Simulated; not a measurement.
# Run report: ScAlN2, geometry relaxation (part 2 of 3)

ScAlN2 (8 atoms in the cell); DFT PBEsol, scalar-relativistic, plane waves, PAW, no spin polarisation; cutoff 420 eV, 10×10×10 k-mesh, Gaussian smearing of 0.02 eV. The structure derives from a Materials Project entry.

Geometry of the input (Å; fractional positions):
```
-2.1995  2.1995  4.1986
2.1995  -2.1995  4.1986
2.1995  2.1995  -4.1986
Sc 0.7500  0.2500  0.5000
Sc 0.0000  0.0000  0.0000
Al 0.2500  0.7500  0.5000
Al 0.5000  0.5000  0.0000
N  0.4875  0.9875  0.5000
N  0.2625  0.2625  0.0000
N  0.0125  0.5125  0.5000
N  0.7375  0.7375  -0.0000
```

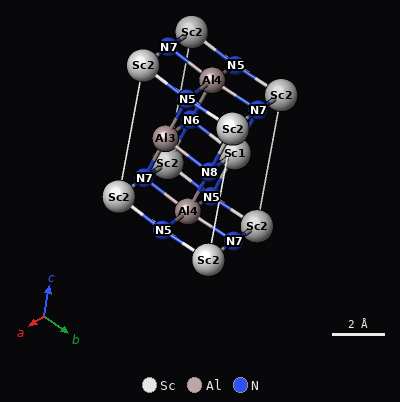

Figure 1. The geometry at step 6 of the log (ball-and-stick view of the reduced cell, seen slightly off an axis; atoms are numbered from 1 in the order of the input).

**Output, continued**
```
SCF iter   1: F=—  HF=-6798.457746 eV  |F-HF|=—  |Δ(HF+E_count)|=         —  Δρ=9.05e-4  dr2=7.06e-4  ethr=1.38e-6  ⟨swp⟩=2.1  Hψ=17589  notcnv=0
preconditioner: auto → none  [insulator: Δε(μ)=0.876 eV  Ē_g=15.845 eV  σ=0.020 eV  W_gap=1.00  n_scr=14 (ndim 8)  ℏωp=27.7 eV  f_vac=0.000  D(μ)=0.00/eV (n_scr^D=0)  ε∞_Penn≈4.1]
SCF iter   2: F=—  HF=-6798.457460 eV  |F-HF|=—  |Δ(HF+E_count)|=   2.86e-4  Δρ=1.91e-4  dr2=1.47e-5  ethr=1.38e-6  ⟨swp⟩=2.0  Hψ=4878  notcnv=0
SCF iter   3: F=—  HF=-6798.457456 eV  |F-HF|=—  |Δ(HF+E_count)|=   3.59e-6  Δρ=7.81e-5  dr2=2.69e-6  ethr=3.05e-8  ⟨swp⟩=2.0  Hψ=4863  notcnv=0
iter 4 did not close the SCF: its close was put off for the readings that it lacked (scf_convergence_deferred on its scf_iter line)
SCF iter   4: F=-6798.457456 eV  HF=-6798.457456 eV  |F-HF|=1.67e-9  |Δ(HF+E_count)|=   4.97e-7  Δρ=5.10e-6  dr2=1.07e-8  ethr=5.61e-9  ⟨swp⟩=2.0  Hψ=4896  notcnv=0
iter 5 did not close the SCF: its close was put off for the readings that it lacked (scf_convergence_deferred on its scf_iter line)
SCF iter   5: F=-6798.457456 eV  HF=-6798.457456 eV  |F-HF|=3.87e-10  |Δ(HF+E_count)|=   1.06e-9  Δρ=8.66e-7  dr2=4.81e-10  ethr=2.22e-11  ⟨swp⟩=2.0  Hψ=5411  notcnv=0
SCF iter   6: F=-6798.457456 eV  HF=-6798.457456 eV  |F-HF|=9.09e-13  |Δ(HF+E_count)|=  1.21e-10  Δρ=1.58e-7  dr2=8.04e-12  ethr=1.00e-12  ⟨swp⟩=4.3  Hψ=14870  notcnv=0
SCF 3 converged in 6 iterations: F = -6798.457456 eV  dr2 = 8.04e-12
relax step   3: F+E_penalty+E_count = -6798.45745587 eV  Δ(F+E_penalty+E_count) = -3.103e-3 eV  max|allowed force component| = 5.341e-3 eV/Å  Δτ_max = 0.0004 Å  P = +0.086 GPa  Ω = 78.992 Å³  energy of the carried Pulay correction = +6.860e-3 eV  (6 SCF iters, dr2 threshold 8.00e-7 eV, accepted)
Crystal: 8 atoms, lattice volume = 78.984 Å³
iter 1 solved again at ethr=2.38e-8 eV; its pass at ethr=3.10e-3 eV (dr2=1.14e-5 eV) is discarded
SCF iter   1: F=—  HF=-6798.457683 eV  |F-HF|=—  |Δ(HF+E_count)|=         —  Δρ=1.71e-4  dr2=1.46e-5  ethr=2.38e-8  ⟨swp⟩=2.0  Hψ=17078  notcnv=0
preconditioner: auto → none  [insulator: Δε(μ)=0.866 eV  Ē_g=15.843 eV  σ=0.020 eV  W_gap=1.00  n_scr=14 (ndim 8)  ℏωp=27.7 eV  f_vac=0.000  D(μ)=0.00/eV (n_scr^D=0)  ε∞_Penn≈4.1]
SCF iter   2: F=—  HF=-6798.457610 eV  |F-HF|=—  |Δ(HF+E_count)|=   7.32e-5  Δρ=6.73e-5  dr2=2.28e-6  ethr=2.38e-8  ⟨swp⟩=2.0  Hψ=4845  notcnv=0
iter 3 did not close the SCF: its close was put off for the readings that it lacked (scf_convergence_deferred on its scf_iter line)
SCF iter   3: F=-6798.457609 eV  HF=-6798.457609 eV  |F-HF|=9.91e-10  |Δ(HF+E_count)|=   9.04e-7  Δρ=3.52e-6  dr2=5.47e-9  ethr=4.76e-9  ⟨swp⟩=2.4  Hψ=4729  notcnv=0
iter 4 did not close the SCF: its close was put off for the readings that it lacked (scf_convergence_deferred on its scf_iter line)
SCF iter   4: F=-6798.457609 eV  HF=-6798.457609 eV  |F-HF|=1.58e-10  |Δ(HF+E_count)|=  5.17e-10  Δρ=1.05e-6  dr2=4.75e-10  ethr=1.14e-11  ⟨swp⟩=2.0  Hψ=4602  notcnv=0
iter 5 did not close the SCF: its close was put off for the readings that it lacked (scf_convergence_deferred on its scf_iter line)
SCF iter   5: F=-6798.457609 eV  HF=-6798.457609 eV  |F-HF|=1.91e-11  |Δ(HF+E_count)|=  8.19e-12  Δρ=2.34e-7  dr2=2.92e-11  ethr=1.00e-12  ⟨swp⟩=2.0  Hψ=4842  notcnv=0
SCF iter   6: F=-6798.457609 eV  HF=-6798.457609 eV  |F-HF|=1.82e-12  |Δ(HF+E_count)|=  4.55e-12  Δρ=4.22e-8  dr2=6.49e-13  ethr=1.00e-12  ⟨swp⟩=4.1  Hψ=12992  notcnv=0
SCF 4 converged in 6 iterations: F = -6798.457609 eV  dr2 = 6.49e-13
relax step   4: F+E_penalty+E_count = -6798.45760892 eV  Δ(F+E_penalty+E_count) = -1.530e-4 eV  max|allowed force component| = 6.952e-3 eV/Å  Δτ_max = 0.0000 Å  P = +0.080 GPa  Ω = 78.984 Å³  energy of the carried Pulay correction = +6.885e-3 eV  (6 SCF iters, dr2 threshold 5.47e-7 eV, accepted)
Crystal: 8 atoms, lattice volume = 79.000 Å³
iter 1 solved again at ethr=2.30e-7 eV; its pass at ethr=3.10e-3 eV (dr2=1.10e-4 eV) is discarded
SCF iter   1: F=—  HF=-6798.457662 eV  |F-HF|=—  |Δ(HF+E_count)|=         —  Δρ=3.11e-4  dr2=1.13e-4  ethr=2.30e-7  ⟨swp⟩=2.1  Hψ=15714  notcnv=0
preconditioner: auto → none  [insulator: Δε(μ)=0.867 eV  Ē_g=15.842 eV  σ=0.020 eV  W_gap=1.00  n_scr=14 (ndim 8)  ℏωp=27.7 eV  f_vac=0.000  D(μ)=0.00/eV (n_scr^D=0)  ε∞_Penn≈4.1]
SCF iter   2: F=—  HF=-6798.457562 eV  |F-HF|=—  |Δ(HF+E_count)|=   1.01e-4  Δρ=1.05e-4  dr2=6.52e-6  ethr=2.30e-7  ⟨swp⟩=2.0  Hψ=4247  notcnv=0
SCF iter   3: F=—  HF=-6798.457560 eV  |F-HF|=—  |Δ(HF+E_count)|=   1.72e-6  Δρ=2.53e-5  dr2=2.16e-7  ethr=1.36e-8  ⟨swp⟩=2.3  Hψ=4389  notcnv=0
iter 4 did not close the SCF: its close was put off for the readings that it lacked (scf_convergence_deferred on its scf_iter line)
SCF iter   4: F=-6798.457560 eV  HF=-6798.457560 eV  |F-HF|=4.06e-10  |Δ(HF+E_count)|=   2.18e-9  Δρ=3.12e-6  dr2=3.01e-9  ethr=4.50e-10  ⟨swp⟩=2.3  Hψ=4816  notcnv=0
iter 5 did not close the SCF: its close was put off for the readings that it lacked (scf_convergence_deferred on its scf_iter line)
SCF iter   5: F=-6798.457560 eV  HF=-6798.457560 eV  |F-HF|=2.07e-10  |Δ(HF+E_count)|=  3.70e-10  Δρ=7.56e-7  dr2=3.11e-10  ethr=6.28e-12  ⟨swp⟩=2.0  Hψ=4885  notcnv=0
SCF iter   6: F=-6798.457560 eV  HF=-6798.457560 eV  |F-HF|=5.46e-12  |Δ(HF+E_count)|=  6.82e-11  Δρ=1.43e-7  dr2=9.11e-12  ethr=1.00e-12  ⟨swp⟩=4.1  Hψ=14460  notcnv=0
SCF 5 converged in 6 iterations: F = -6798.457560 eV  dr2 = 9.11e-12
relax step   5: F+E_penalty+E_count = -6798.45756000 eV  Δ(F+E_penalty+E_count) = +4.892e-5 eV  max|allowed force component| = 2.321e-2 eV/Å  Δτ_max = 0.0018 Å  P = +0.003 GPa  Ω = 79.000 Å³  energy of the carried Pulay correction = +6.836e-3 eV  (6 SCF iters, dr2 threshold 1.96e-7 eV, rejected (line search))
iter 1 solved again at ethr=1.63e-7 eV; its pass at ethr=3.10e-3 eV (dr2=7.82e-5 eV) is discarded
SCF iter   1: F=—  HF=-6798.457721 eV  |F-HF|=—  |Δ(HF+E_count)|=         —  Δρ=2.43e-4  dr2=7.84e-5  ethr=1.63e-7  ⟨swp⟩=2.0  Hψ=14483  notcnv=0
preconditioner: auto → none  [insulator: Δε(μ)=0.869 eV  Ē_g=15.845 eV  σ=0.020 eV  W_gap=1.00  n_scr=14 (ndim 8)  ℏωp=27.7 eV  f_vac=0.000  D(μ)=0.00/eV (n_scr^D=0)  ε∞_Penn≈4.1]
SCF iter   2: F=—  HF=-6798.457633 eV  |F-HF|=—  |Δ(HF+E_count)|=   8.83e-5  Δρ=7.58e-5  dr2=3.56e-6  ethr=1.63e-7  ⟨swp⟩=2.0  Hψ=4318  notcnv=0
SCF iter   3: F=—  HF=-6798.457629 eV  |F-HF|=—  |Δ(HF+E_count)|=   4.22e-6  Δρ=2.12e-5  dr2=1.33e-7  ethr=7.41e-9  ⟨swp⟩=2.1  Hψ=4187  notcnv=0
SCF iter   4: F=—  HF=-6798.457629 eV  |F-HF|=—  |Δ(HF+E_count)|=   1.14e-8  Δρ=2.20e-6  dr2=2.10e-9  ethr=2.78e-10  ⟨swp⟩=2.3  Hψ=4837  notcnv=0
SCF iter   5: F=—  HF=-6798.457629 eV  |F-HF|=—  |Δ(HF+E_count)|=  3.82e-11  Δρ=6.44e-7  dr2=2.14e-10  ethr=4.37e-12  ⟨swp⟩=2.0  Hψ=4837  notcnv=0
SCF iter   6: F=-6798.457629 eV  HF=-6798.457629 eV  |F-HF|=1.82e-12  |Δ(HF+E_count)|=  4.00e-11  Δρ=1.31e-7  dr2=4.90e-12  ethr=1.00e-12  ⟨swp⟩=6.2  Hψ=13337  notcnv=0
SCF 6 converged in 6 iterations: F = -6798.457629 eV  dr2 = 4.90e-12
relax step   6: F+E_penalty+E_count = -6798.45762874 eV  Δ(F+E_penalty+E_count) = -1.982e-5 eV  max|allowed force component| = 3.763e-3 eV/Å  Δτ_max = 0.0002 Å  P = +0.043 GPa  Ω = 78.992 Å³  energy of the carried Pulay correction = +6.862e-3 eV  (6 SCF iters, accepted)
Crystal: 8 atoms, lattice volume = 79.001 Å³
iter 1 solved again at ethr=1.48e-8 eV; its pass at ethr=3.10e-3 eV (dr2=7.11e-6 eV) is discarded
SCF iter   1: F=—  HF=-6798.457691 eV  |F-HF|=—  |Δ(HF+E_count)|=         —  Δρ=1.13e-4  dr2=8.13e-6  ethr=1.48e-8  ⟨swp⟩=2.0  Hψ=17066  notcnv=0
preconditioner: auto → none  [insulator: Δε(μ)=0.865 eV  Ē_g=15.842 eV  σ=0.020 eV  W_gap=1.00  n_scr=14 (ndim 8)  ℏωp=27.7 eV  f_vac=0.000  D(μ)=0.00/eV (n_scr^D=0)  ε∞_Penn≈4.1]
SCF iter   2: F=—  HF=-6798.457620 eV  |F-HF|=—  |Δ(HF+E_count)|=   7.07e-5  Δρ=4.32e-5  dr2=9.78e-7  ethr=1.48e-8  ⟨swp⟩=2.7  Hψ=4957  notcnv=0
iter 3 did not close the SCF: its close was put off for the readings that it lacked (scf_convergence_deferred on its scf_iter line)
SCF iter   3: F=-6798.457620 eV  HF=-6798.457620 eV  |F-HF|=1.84e-8  |Δ(HF+E_count)|=   3.62e-7  Δρ=6.76e-6  dr2=2.89e-8  ethr=2.04e-9  ⟨swp⟩=2.2  Hψ=4651  notcnv=0
iter 4 did not close the SCF: its close was put off for the readings that it lacked (scf_convergence_deferred on its scf_iter line)
SCF iter   4: F=-6798.457620 eV  HF=-6798.457620 eV  |F-HF|=1.16e-10  |Δ(HF+E_count)|=   6.64e-9  Δρ=1.49e-6  dr2=7.20e-10  ethr=6.01e-11  ⟨swp⟩=2.0  Hψ=4877  notcnv=0
iter 5 did not close the SCF: its close was put off for the readings that it lacked (scf_convergence_deferred on its scf_iter line)
SCF iter   5: F=-6798.457620 eV  HF=-6798.457620 eV  |F-HF|=3.64e-12  |Δ(HF+E_count)|=  3.91e-11  Δρ=3.35e-7  dr2=3.26e-11  ethr=1.50e-12  ⟨swp⟩=2.0  Hψ=4492  notcnv=0
SCF iter   6: F=-6798.457620 eV  HF=-6798.457620 eV  |F-HF|=0.00e0  |Δ(HF+E_count)|=  7.28e-12  Δρ=2.73e-8  dr2=2.00e-13  ethr=1.00e-12  ⟨swp⟩=4.0  Hψ=12387  notcnv=0
SCF 7 converged in 6 iterations: F = -6798.457620 eV  dr2 = 2.00e-13
relax step   7: F+E_penalty+E_count = -6798.45761992 eV  Δ(F+E_penalty+E_count) = +8.819e-6 eV  max|allowed force component| = 2.424e-5 eV/Å  Δτ_max = 0.0003 Å  P = +0.000 GPa  Ω = 79.001 Å³  energy of the carried Pulay correction = +6.835e-3 eV  (6 SCF iters, accepted)
Initial wavefunctions: pseudopotential atomic-orbital guess (no wavefunctions were taken with the density)
iter 1 solved again at ethr=8.59e-9 eV; its pass at ethr=3.10e-3 eV (dr2=4.12e-6 eV) is discarded
SCF iter   1: F=—  HF=-6798.451793 eV  |F-HF|=—  |Δ(HF+E_count)|=         —  Δρ=1.49e-4  dr2=2.66e-6  ethr=8.59e-9  ⟨swp⟩=3.2  Hψ=23582  notcnv=0
SCF iter   2: F=—  HF=-6798.451727 eV  |F-HF|=—  |Δ(HF+E_count)|=   6.60e-5  Δρ=6.97e-5  dr2=4.74e-7  ethr=5.55e-9  ⟨swp⟩=2.0  Hψ=4881  notcnv=0
SCF iter   3: F=—  HF=-6798.451728 eV  |F-HF|=—  |Δ(HF+E_count)|=   9.85e-7  Δρ=1.57e-5  dr2=4.44e-8  ethr=9.88e-10  ⟨swp⟩=2.5  Hψ=5070  notcnv=0
SCF iter   4: F=—  HF=-6798.451728 eV  |F-HF|=—  |Δ(HF+E_count)|=   4.04e-8  Δρ=1.49e-6  dr2=4.35e-10  ethr=9.25e-11  ⟨swp⟩=2.0  Hψ=4896  notcnv=0
iter 5 did not close the SCF: its close was put off for the readings that it lacked (scf_convergence_deferred on its scf_iter line)
SCF iter   5: F=-6798.451728 eV  HF=-6798.451728 eV  |F-HF|=1.27e-11  |Δ(HF+E_count)|=  4.44e-10  Δρ=2.90e-7  dr2=2.08e-11  ethr=1.00e-12  ⟨swp⟩=2.1  Hψ=4968  notcnv=0
SCF iter   6: F=-6798.451728 eV  HF=-6798.451728 eV  |F-HF|=1.82e-12  |Δ(HF+E_count)|=  1.36e-11  Δρ=1.92e-8  dr2=2.20e-13  ethr=1.00e-12  ⟨swp⟩=3.9  Hψ=12007  notcnv=0
SCF 8 converged in 6 iterations: F = -6798.451728 eV  dr2 = 2.20e-13
relax step   8: F+E_penalty+E_count = -6798.45172764 eV  Δ(F+E_penalty+E_count) = +5.892e-3 eV  max|allowed force component| = 1.865e-4 eV/Å  Δτ_max = 0.0000 Å  P = -0.123 GPa  Ω = 79.001 Å³  stress off target by 1.33e-1 GPa  SCF on the basis re-selected at this cell (its energy is not comparable with the rows above)  (6 SCF iters)
basis re-selected at this cell: Δ(F+E_penalty+E_count) = +5.892e-3 eV, ΔP = -0.123 GPa vs the last step (what re-selecting the basis moved, of the pressure what is left beyond the Pulay correction that the steps carried, after the strain that the cell walked since its last selection, with what the two solves' SCF thresholds leave and, on support functions, any second-order correction that the steps lacked; it is no measure of the basis error at this ecutwfc). This SCF's stress stands 1.33e-1 GPa from its target on what of the cell is left free (relax.cell.stress_tol is 5.00e-2 GPa) and its largest allowed force component is 1.86e-4 eV/Å (relax.f_tol is 5.00e-3 eV/Å): not within both, so this SCF does not close the relaxation
Crystal: 8 atoms, lattice volume = 78.957 Å³
iter 1 solved again at ethr=1.50e-8 eV; its pass at ethr=3.10e-3 eV (dr2=7.19e-6 eV) is discarded
SCF iter   1: F=—  HF=-6798.451949 eV  |F-HF|=—  |Δ(HF+E_count)|=         —  Δρ=9.46e-5  dr2=7.59e-6  ethr=1.50e-8  ⟨swp⟩=2.1  Hψ=16865  notcnv=0
preconditioner: auto → none  [insulator: Δε(μ)=0.865 eV  Ē_g=15.846 eV  σ=0.020 eV  W_gap=1.00  n_scr=14 (ndim 8)  ℏωp=27.7 eV  f_vac=0.000  D(μ)=0.00/eV (n_scr^D=0)  ε∞_Penn≈4.1]
SCF iter   2: F=—  HF=-6798.451879 eV  |F-HF|=—  |Δ(HF+E_count)|=   7.05e-5  Δρ=1.93e-5  dr2=1.50e-7  ethr=1.50e-8  ⟨swp⟩=2.0  Hψ=4871  notcnv=0
iter 3 did not close the SCF: its close was put off for the readings that it lacked (scf_convergence_deferred on its scf_iter line)
SCF iter   3: F=-6798.451879 eV  HF=-6798.451879 eV  |F-HF|=7.46e-9  |Δ(HF+E_count)|=   3.84e-8  Δρ=7.93e-6  dr2=2.78e-8  ethr=3.12e-10  ⟨swp⟩=1.7  Hψ=4388  notcnv=0
iter 4 did not close the SCF: its close was put off for the readings that it lacked (scf_convergence_deferred on its scf_iter line)
SCF iter   4: F=-6798.451879 eV  HF=-6798.451879 eV  |F-HF|=3.73e-11  |Δ(HF+E_count)|=   5.74e-9  Δρ=5.02e-7  dr2=1.23e-10  ethr=5.80e-11  ⟨swp⟩=2.0  Hψ=4896  notcnv=0
iter 5 did not close the SCF: its close was put off for the readings that it lacked (scf_convergence_deferred on its scf_iter line)
SCF iter   5: F=-6798.451879 eV  HF=-6798.451879 eV  |F-HF|=7.28e-12  |Δ(HF+E_count)|=  7.28e-12  Δρ=1.02e-7  dr2=9.53e-12  ethr=1.00e-12  ⟨swp⟩=2.1  Hψ=4014  notcnv=0
SCF iter   6: F=-6798.451879 eV  HF=-6798.451879 eV  |F-HF|=0.00e0  |Δ(HF+E_count)|=  1.82e-12  Δρ=1.65e-8  dr2=7.68e-14  ethr=1.00e-12  ⟨swp⟩=3.9  Hψ=12172  notcnv=0
SCF 9 converged in 6 iterations: F = -6798.451879 eV  dr2 = 7.68e-14
relax step   9: F+E_penalty+E_count = -6798.45187883 eV  Δ(F+E_penalty+E_count) = -1.512e-4 eV  max|allowed force component| = 2.253e-5 eV/Å  Δτ_max = 0.0000 Å  P = -0.001 GPa  Ω = 78.957 Å³  energy of the carried Pulay correction = +1.334e-4 eV  (6 SCF iters, accepted)
iter 1 solved again at ethr=5.70e-9 eV; its pass at ethr=3.10e-3 eV (dr2=2.74e-6 eV) is discarded
```

A run of the PBEsol cell relaxation behind this (8 atoms in its input) took 3.8 min (wall time) on 2 threads of Intel Xeon at 2.5 GHz (Skylake/Cascade Lake), with a peak memory of 0.57 GiB. Launch command: `dft run input.yaml --threads 2 --pin off --max-ram 5120MiB --backend cpu --events-out ev --progress --plain --runs-dir out`. The host was shared with other jobs. The program was a development build.
